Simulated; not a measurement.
System: SnSe₂, space group P-3m1 (No. 164).

The given structure:
```yaml
crystal:
  lattice:
    - [3.81100, 0.00000, 0.00000]
    - [-1.90550, 3.30042, 0.00000]
    - [0.00000, 0.00000, 6.13600]
  atoms:
    - { symbol: Sn, position: [0.00000, 0.00000, 0.00000] }
    - { symbol: Se, position: [0.66667, 0.33333, 0.75100] }
    - { symbol: Se, position: [0.33333, 0.66667, 0.24900] }
```

Calculation: all-electron LAPW DFT, no spin polarisation; energies at scaled volumes of the given cell, shape and fractions fixed, counted from the fit's minimum, third-order Birch-Murnaghan fit. Level: r2SCAN.

k mesh 8×8×5; occupations Fermi–Dirac; smearing width 0.05 eV; potentials all electron LAPW, scalar relativistic; program settings basis error eV/atom 0.002.

What does the calculation give for the energy and pressure against volume? The volume takes the values 24.18, 24.70, 25.21, 25.73, 26.24, 26.76, 27.27 Å³/atom.

A third-order Birch–Murnaghan fit gives V0 = 27.00 Å³/atom, B0 = 66.1 GPa and B′ = 4.7. The energy is 74.59 meV/atom at volume 24.18 Å³/atom and 0.55 meV/atom at 27.27 Å³/atom; the lowest computed point is at volume 26.76 Å³/atom (0.46 meV/atom), in a single well. The pressure falls from 9.43 GPa at volume 24.18 Å³/atom to −0.64 GPa at 27.27 Å³/atom, and changes sign near 27.01 Å³/atom.

| volume (Å³/atom) | energy (meV/atom) | pressure (GPa) |
| --- | --- | --- |
| 24.18 | 74.59 | 9.43 |
| 24.70 | 47.87 | 7.27 |
| 25.21 | 27.74 | 5.32 |
| 25.73 | 13.53 | 3.58 |
| 26.24 | 4.62 | 2.02 |
| 26.76 | 0.46 | 0.62 |
| 27.27 | 0.55 | −0.64 |

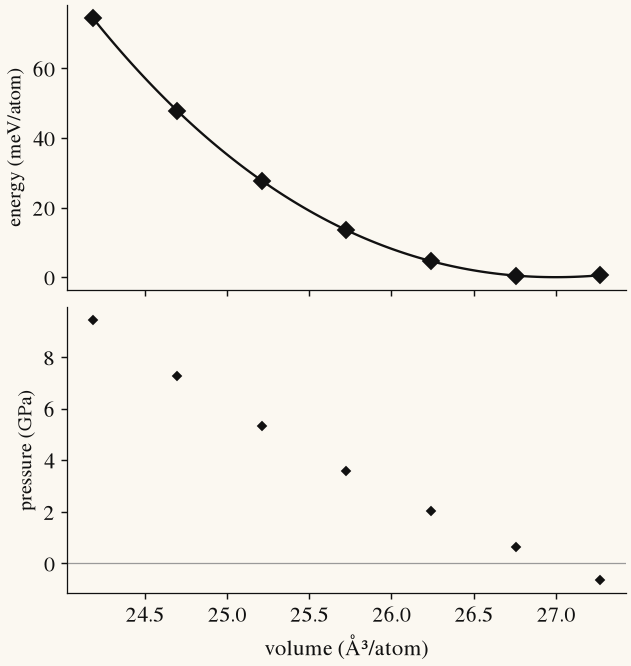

Caveats: the atomic fractions, and in a volume scan the shape, are frozen while scaling, which makes layered, chain and framework solids too stiff.

Time and hardware: a run of the r2SCAN equation of state behind this (3 atoms in its input) needed 58 s of wall time on 2 threads of Intel Xeon 6975P-C (Granite Rapids). The host was shared with other jobs. The program was a development build.
